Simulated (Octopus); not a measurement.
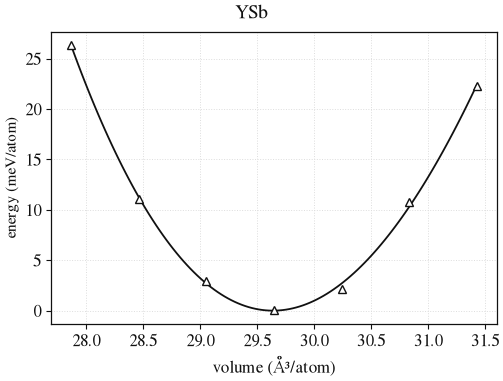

The plot gives the computed energy against volume for YSb, space group Fm-3m (No. 225).

Structure:
```
Sb Y
1.0
     0.00000    3.09500    3.09500
     3.09500    0.00000    3.09500
     3.09500    3.09500    0.00000
Sb Y
1 1
Direct
  0.00000 0.00000 0.00000
  0.50000 0.50000 0.50000
```

How it was computed, with Octopus 16.4: DFT on a real-space grid with pseudopotentials, no spin polarisation; energies at scaled volumes of the given cell, shape and fractions fixed, counted from the fit's minimum, third-order Birch-Murnaghan fit. Level: PBE.

k mesh 8×8×8; occupations Fermi–Dirac; smearing width 0.05 eV; potentials pseudodojo_pbe; program settings grid points 33,33,33.

This calculation gives: equilibrium volume 29.64 Å³/atom and bulk modulus 72.8 GPa.

Now Sb is replaced by S on all its sites, which gives YS in the same structure. What happens?

The equilibrium volume falls from 29.64 to 21.15 Å³/atom (−29 %) and the bulk modulus rises from 72.8 to 99.2 GPa (+36 %).

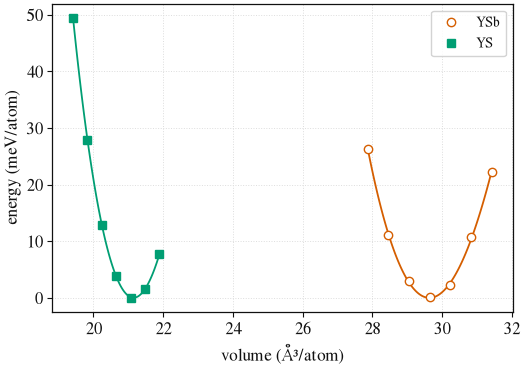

The two results together.

V0 and the bulk modulus come from third-order Birch–Murnaghan fits.

Cost: 16 timed runs behind this (PBE equation of state; inputs of 2 atoms) took 2.9 to 48 min of wall time each (median 6.3 min), on one thread of Arm Neoverse V2 or Intel Xeon Platinum 8488C (Sapphire Rapids). The hosts were shared with other jobs, which can slow a run.
